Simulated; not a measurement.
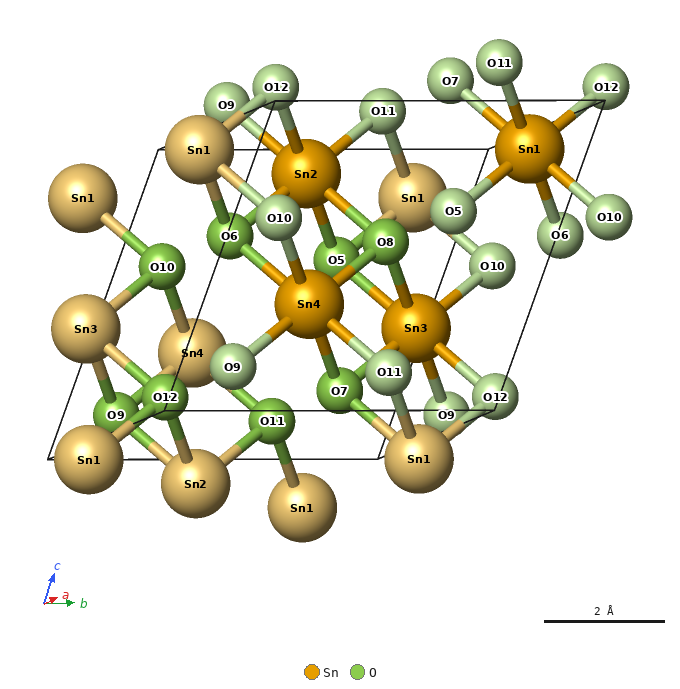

The structure (ball-and-stick view of the cell of the calculation, seen at an oblique angle; neighbours outside the cell are drawn fainter; atoms are numbered from 1 in the order of the input). An atom can appear more than once, as a periodic image. Near neighbours in the periodic cell (some may lie outside the picture): Sn has 6 O at 2.06 Å; O has 3 Sn at 2.06 Å.

# Single-point calculation, with input and output: SnO₂

- system: SnO₂ (12 atoms in the cell)
- method: DFT PBEsol, scalar-relativistic, plane waves, PAW, PAW set soft_1, no spin polarisation

The structure derives from a Materials Project entry. Figures and captions count atoms from 1; the log counts them from 0 in places.

## Input
```yaml
crystal:
  lattice:
    - [3.1865262334, 1.8397417786, 4.123577381]
    - [-3.1865262334, 1.8397417786, 4.123577381]
    - [0.0, -3.6794835572, 4.1235773811]
  atoms:
    - { symbol: Sn, position: [0.8646807174, 0.8646807174, 0.8646807174] }
    - { symbol: Sn, position: [0.3648245829, 0.3648245829, 0.8648190111] }
    - { symbol: Sn, position: [0.3648245829, 0.8648190111, 0.3648245829] }
    - { symbol: Sn, position: [0.8648190111, 0.3648245829, 0.3648245829] }
    - { symbol: O, position: [0.1235003534, 0.6233501671, 0.6233501671] }
    - { symbol: O, position: [0.6233501671, 0.1235003534, 0.6233501671] }
    - { symbol: O, position: [0.6233501671, 0.6233501671, 0.1235003534] }
    - { symbol: O, position: [0.6062113146, 0.6062113146, 0.6062113146] }
    - { symbol: O, position: [0.1234715296, 0.1234715296, 0.1234715296] }
    - { symbol: O, position: [0.1060883083, 0.1060883083, 0.6062369573] }
    - { symbol: O, position: [0.1060883083, 0.6062369573, 0.1060883083] }
    - { symbol: O, position: [0.6062369573, 0.1060883083, 0.1060883083] }
basis:
  ecutwfc: 520.0
kpoints:
  mp_grid: { grid: [6, 6, 6] }
hamiltonian:
  xc: pbesol
  pseudopotentials: { kind: paw, paw: { folder: soft_1 } }
scf:
  occupations: { method: gaussian, width: 0.05 }
output:
  forces: true
  stress: true
  eigenvalues: true
  write_density: true
  write_potential: true
  elf: true
  volumetric_format: npy
```

Launched with:
```bash
dft run input.yaml --threads 2 --pin off --max-ram 4096MiB --backend cpu --events-out ev --progress --plain --runs-dir out
```

## The program's output
```
Warning: [file] the record states the generating functional pbe (its physics header spells it `PBE`), which answers neither for hamiltonian.xc's functional nor for the pbesol family's — results may be inconsistent (PPs are generated against a specific XC)
Warning: [file] the record states the generating functional pbe (its physics header spells it `PBE`), which answers neither for hamiltonian.xc's functional nor for the pbesol family's — results may be inconsistent (PPs are generated against a specific XC)
Engine: dft, aarch64-unknown-linux-gnu
Pseudopotentials: kind: paw
Pseudopotential: Sn, paw, valence charge 14, recommended cutoff 420 eV (normal), [file]
Pseudopotential: O, paw, valence charge 6, recommended cutoff 420 eV (normal), [file]
Functional definition: PBEsol
  exchange = pbesol_x
  correlation = pbesol_c
Crystal: 12 atoms, lattice volume = 145.044 Å³
Basis set: ecut = 520 eV, 3909 PW (Γ), exchange–correlation on 90×90×90 points (8 copies of the dense FFT grid, shifted against one another)
Bands: 64, of which v1, the nominal top of the filled ones, is band 52 counted from 1 (51 counted from 0)
Symmetry: 6 space group operations
Space group: R3m (ITA 160), of the structure as read, at distance tolerance 5.3e-5 Å
k-points: 32 of 216 (time reversal used)
Non-local potential: Sn, projectors of the file, l = 0: 2, l = 1: 2, l = 2: 2, l = 3: 1
Non-local potential: O, projectors of the file, l = 0: 2, l = 1: 2, l = 2: 1
PAW form: soft (Blöchl's): semilocal exchange-correlation on the pseudo side does not see the compensation charge
PAW frozen core: Sn, regenerated for the run's functional, and the local potential with it (the file was generated under x = pbe(κ = 0.804, μ = 0.2195149727645171), c = pbe(β = 0.06672455060314922))
PAW frozen core: O, regenerated for the run's functional, and the local potential with it (the file was generated under x = pbe(κ = 0.804, μ = 0.2195149727645171), c = pbe(β = 0.06672455060314922))
PAW one-centre angular grid: Sn, 590 points (default); XC on 64 Gauss nodes
PAW one-centre angular grid: O, 110 points (default); XC on 64 Gauss nodes
Initial density: superposition of atomic densities (chi_scale 0.1, normalization cell, long waves kept (reshape's long-wave potential 0.03 eV rms))
Initial wavefunctions: pseudopotential atomic-orbital guess
Functional: x = pbesol(κ = 0.804, μ = 0.12345679012345678), c = pbesol(β = 0.046)
SCF iter   1: F=—  HF=-28285.575053 eV  |F-HF|=—  |Δ(HF+E_count)|=         —  Δρ=6.86e-2  dr2=5.70e0  ethr=3.10e-3  ⟨swp⟩=6.0  Hψ=8453  notcnv=0  defer=12
preconditioner: auto → Resta (q_TF=auto, 2.581 Å⁻¹)  ε∞=3.5  [insulator: Δε(μ)=2.369 eV  Ē_g=19.810 eV  σ=0.050 eV  W_gap=1.00  n_scr=50 (ndim 8)  ℏωp=31.4 eV  f_vac=0.014  D(μ)=0.00/eV (n_scr^D=0)  ε∞_Penn≈3.5]
SCF iter   2: F=—  HF=-28284.367236 eV  |F-HF|=—  |Δ(HF+E_count)|=    1.21e0  Δρ=3.45e-2  dr2=1.21e0  ethr=3.10e-3  ⟨swp⟩=2.8  Hψ=4009  notcnv=0  defer=169
SCF iter   3: F=—  HF=-28284.130396 eV  |F-HF|=—  |Δ(HF+E_count)|=   2.37e-1  Δρ=9.77e-3  dr2=1.64e-1  ethr=1.16e-3  ⟨swp⟩=3.3  Hψ=3776  notcnv=0  defer=169
SCF iter   4: F=—  HF=-28284.107970 eV  |F-HF|=—  |Δ(HF+E_count)|=   2.24e-2  Δρ=2.36e-3  dr2=6.81e-3  ethr=1.57e-4  ⟨swp⟩=2.0  Hψ=2875  notcnv=0  defer=169
SCF iter   5: F=—  HF=-28284.113441 eV  |F-HF|=—  |Δ(HF+E_count)|=   5.47e-3  Δρ=8.05e-4  dr2=8.35e-4  ethr=6.55e-6  ⟨swp⟩=2.2  Hψ=2700  notcnv=0  defer=169
SCF iter   6: F=—  HF=-28284.114806 eV  |F-HF|=—  |Δ(HF+E_count)|=   1.36e-3  Δρ=1.43e-4  dr2=2.53e-5  ethr=8.02e-7  ⟨swp⟩=2.0  Hψ=2813  notcnv=0  defer=169
SCF iter   7: F=—  HF=-28284.114772 eV  |F-HF|=—  |Δ(HF+E_count)|=   3.39e-5  Δρ=3.79e-5  dr2=1.66e-6  ethr=2.43e-8  ⟨swp⟩=2.0  Hψ=3062  notcnv=0  defer=169
SCF iter   8: F=—  HF=-28284.114774 eV  |F-HF|=—  |Δ(HF+E_count)|=   2.03e-6  Δρ=4.03e-5  dr2=1.85e-6  ethr=1.59e-9  ⟨swp⟩=3.2  Hψ=3518  notcnv=0  defer=169
SCF iter   9: F=-28284.114774 eV  HF=-28284.114774 eV  |F-HF|=2.06e-8  |Δ(HF+E_count)|=   3.10e-7  Δρ=5.49e-6  dr2=3.27e-8  ethr=9.62e-11  ⟨swp⟩=17.5  Hψ=17662  notcnv=0
SCF 1 converged in 9 iterations: F = -28284.114774 eV  dr2 = 3.27e-8
  greatest PAW one-centre occupation: 0.997 electrons in one spin orbital (limit 2), on the Sn atom at site 2 (counted from 0), in its partial waves of l = 2
SCF converged after 9 iterations
Free energy (F): -28284.114774 eV
Harris-Foulkes:  -28284.114774 eV  (|F-HF|=2.06e-8)
Internal energy: -28284.114774 eV  (E = F + TS)
E sigma→0 (E₀):  -28284.114774 eV
Fermi energy:    9.924114 eV
--- Per-component energies (eV) ---
  E_band       = -261.989345
  E_kinetic    = 2042.271248
  E_local      = -6914.748556  (includes V_loc(G=0)·N_el)
  E_nonlocal   = 1014.242635
  E_hartree    = 3155.679659
  E_xc         = -1065.230472
  E_vxc        = -1050.065072  (∫ρ·V_xc dr)
  E_paw        = -18458.075748  (= ΣΔE_a)
  E_vpaw       = -1665.050736  (= ΣTr[D̂ρ^β])
  E_aug_tail   = 0.002062  (compensation charges beyond the density's cutoff)
  E_ewald      = -8059.677263
  E_core_change = 1.421661  (= ΣΔE_core)
  E_smearing   = -0.000000  (= −TS)
  E_closure    = 0.000000  (closes the sum)
  Σ components = -28284.114774   (vs F -28284.114774, Δ=0.00e0)
--- Forces (eV/Å), atoms counted from 1 ---
  atom   1  Sn     0.00000000    -0.00000000    -0.00076481
  atom   2  Sn     0.00000000    -0.00083796     0.00018650
  atom   3  Sn    -0.00072569     0.00041898     0.00018650
  atom   4  Sn     0.00072569     0.00041898     0.00018650
  atom   5  O     -0.00028997    -0.00016741    -1.02612848
  atom   6  O      0.00028997    -0.00016741    -1.02612848
  atom   7  O      0.00000000     0.00033482    -1.02612848
  atom   8  O      0.00000000     0.00000000     1.02551741
  atom   9  O      0.00000000    -0.00000000    -1.02700195
  atom  10  O      0.00000000     0.00030449     1.02667412
  atom  11  O      0.00026370    -0.00015225     1.02667412
  atom  12  O     -0.00026370    -0.00015225     1.02667412
  max |Σ_I F_I| component: 5.29e-5 eV/Å
--- Stress (GPa, compression-positive) ---
       12.781938       0.000000       0.000000
        0.000000      12.781938      -0.000000
       -0.000000      -0.000000       9.801609
  P = ⅓ Tr σ = 11.7885 GPa (117.885 kbar)
--- Band table (eV; the first three rows and the last of 32) ---
  k-point 0: bands = ["-11.9432", "-11.9432", "-11.9432", "-11.3911", "-10.9047", "-10.9047", "-10.8090", "-10.8090", "-10.8090", "-10.7613", "-10.7613", "-10.7613", "-10.6214", "-10.6214", "-10.5773", "-10.5773", "-10.5773", "-10.4818", "-10.4818", "-10.4818", "-9.5813", "-8.4367", "-8.4367", "-8.4367", "-7.2948", "-5.9466", "-5.9466", "-5.9466", "1.7491", "1.7491", "1.7491", "3.7696", "3.7697", "3.7697", "4.8840", "5.0247", "5.0247", "5.0247", "7.2956", "7.2956", "7.6210", "7.6210", "7.8878", "7.8879", "7.8879", "8.4609", "8.4609", "8.4609", "8.8706", "8.9248", "8.9248", "8.9248", "10.9220", "14.3301", "14.3301", "14.3301", "14.5941", "16.0122", "16.0123", "16.0123", "19.9519", "19.9519", "20.0795", "20.0795"]
  k-point 1: bands = ["-11.8967", "-11.8967", "-11.8889", "-11.3387", "-10.9810", "-10.8864", "-10.8466", "-10.8466", "-10.8063", "-10.7933", "-10.7933", "-10.7615", "-10.6393", "-10.6217", "-10.6095", "-10.5922", "-10.5922", "-10.5148", "-10.5148", "-10.5016", "-9.5400", "-8.5656", "-8.2915", "-8.2915", "-7.1744", "-6.0393", "-6.0393", "-6.0048", "1.7862", "1.7862", "2.0077", "3.8919", "3.8919", "3.9334", "4.8594", "4.9767", "4.9767", "5.1390", "6.6993", "6.9988", "7.5169", "7.7408", "7.7408", "7.7598", "7.8024", "8.3810", "8.3810", "8.4273", "8.8396", "8.8479", "8.8479", "8.9175", "11.4856", "14.3689", "14.5467", "14.5467", "14.8797", "15.8740", "16.3720", "16.3720", "19.3500", "19.9023", "19.9023", "20.0855"]
  k-point 2: bands = ["-11.7739", "-11.7739", "-11.7336", "-11.2862", "-11.0945", "-11.0592", "-11.0592", "-10.8400", "-10.8230", "-10.7668", "-10.7560", "-10.7560", "-10.6827", "-10.6717", "-10.6386", "-10.6386", "-10.6184", "-10.5502", "-10.5382", "-10.5382", "-9.4093", "-8.8651", "-7.9902", "-7.9901", "-6.8721", "-6.2543", "-6.2542", "-6.1953", "1.8763", "1.8763", "2.7289", "4.0005", "4.0005", "4.3705", "4.5985", "5.1329", "5.1329", "5.4630", "5.6797", "6.4889", "7.1591", "7.1591", "7.2532", "7.4644", "8.0147", "8.3328", "8.3753", "8.3754", "8.7246", "8.7246", "8.8357", "8.8941", "12.5712", "14.2750", "15.0204", "15.0204", "15.4749", "15.6627", "17.2035", "17.2035", "18.5474", "19.3705", "19.5075", "19.5076"]
  k-point 31: bands = ["-11.9525", "-11.9525", "-11.9525", "-11.3811", "-10.9024", "-10.9024", "-10.8112", "-10.8112", "-10.8112", "-10.7673", "-10.7673", "-10.7673", "-10.6204", "-10.6204", "-10.5805", "-10.5805", "-10.5805", "-10.4819", "-10.4819", "-10.4819", "-9.2279", "-8.3465", "-8.3465", "-8.3465", "-7.7700", "-6.1559", "-6.1559", "-6.1559", "2.3242", "2.3243", "2.3243", "4.3846", "4.3846", "4.3846", "5.3258", "5.3258", "5.3258", "5.6519", "6.7211", "6.9773", "6.9773", "6.9773", "7.0656", "7.0656", "7.7788", "7.7788", "7.7788", "7.7826", "7.7826", "8.0292", "8.0292", "8.0292", "12.9734", "14.9914", "14.9915", "14.9915", "15.1142", "17.2074", "17.2074", "17.2074", "18.9319", "18.9319", "18.9319", "20.5287"]
```

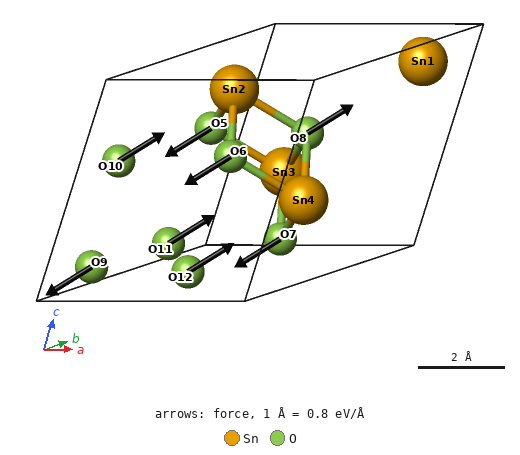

Forces on the atoms as black arrows (ball-and-stick view of the cell of the calculation, seen at an oblique angle; atoms are numbered from 1 in the order of the input). The largest act on all 8 O atoms (1.03 eV/Å). The geometry is not a stationary point of this energy.

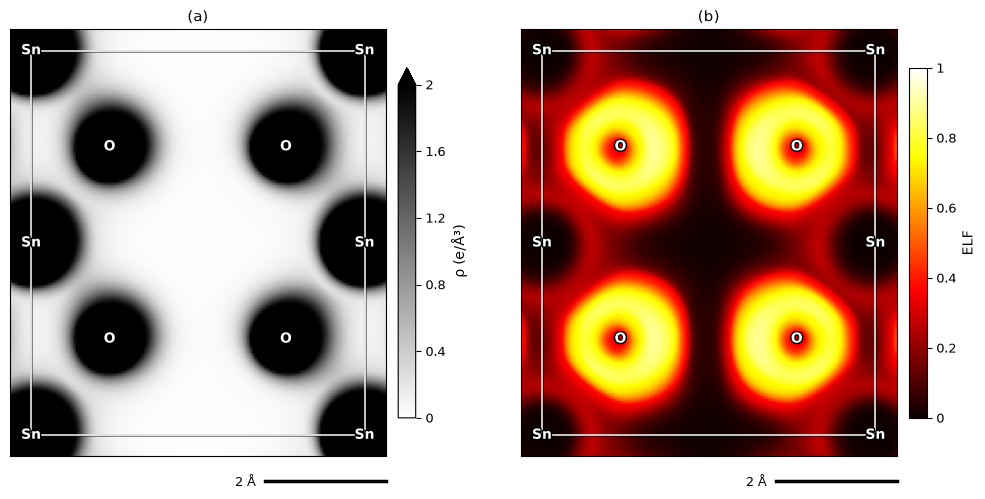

(a) valence pseudo-density; (b) ELF on the (110) plane of the calculation cell. Sn–O (2.06 Å): ρ at the midpoint is about 0.66 e/Å³; the ELF is about 0.30 at the midpoint. Away from the nuclei the density in this plane falls to 0.01 e/Å³ at its lowest. In a PAW calculation such maps are meaningful between the atoms, not at the nuclei.

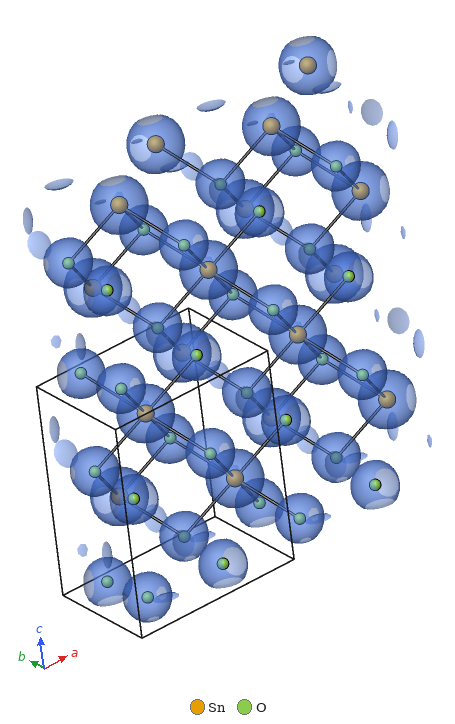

Isosurface of the valence electron density at 1.5 e/Å³ (blue), seen slightly off an axis. Sticks mark near contacts. The outline is the calculation cell. At this value the density breaks into separate islands; it holds about 60 % of the electrons treated as valence (semicore included). It is pinched off along the Sn–O (2.06 Å) contacts. On the grid the lowest density along these lines, outside the cores, is 0.65 e/Å³ (Sn–O, 2.06 Å).

## Summary

```json
{"quantity": "outcome", "value": "converged"}
{"quantity": "space group (tolerance 0.01 Å)", "value": "R-3m (166)"}
{"quantity": "electrons treated", "value": "104"}
{"quantity": "free energy", "value": "−28284.1148 eV"}
{"quantity": "Fermi energy", "value": "9.924 eV"}
{"quantity": "gap on the k-point mesh", "value": "2.00 eV"}
{"quantity": "pressure", "value": "11.79 GPa"}
{"quantity": "largest force (length of the vector)", "value": "1.027 eV/Å"}
{"quantity": "hardware", "value": "2 threads of Arm Neoverse N1, 98 GiB of memory available, shared host"}
{"quantity": "wall time", "value": "49 s (CPU time 97 s)"}
{"quantity": "peak memory", "value": "0.6 GiB"}
```

## Notes

The program warns: the PAW datasets were made with another functional. The cell is under a pressure of 11.8 GPa at this level, so it is not at its volume of zero pressure.
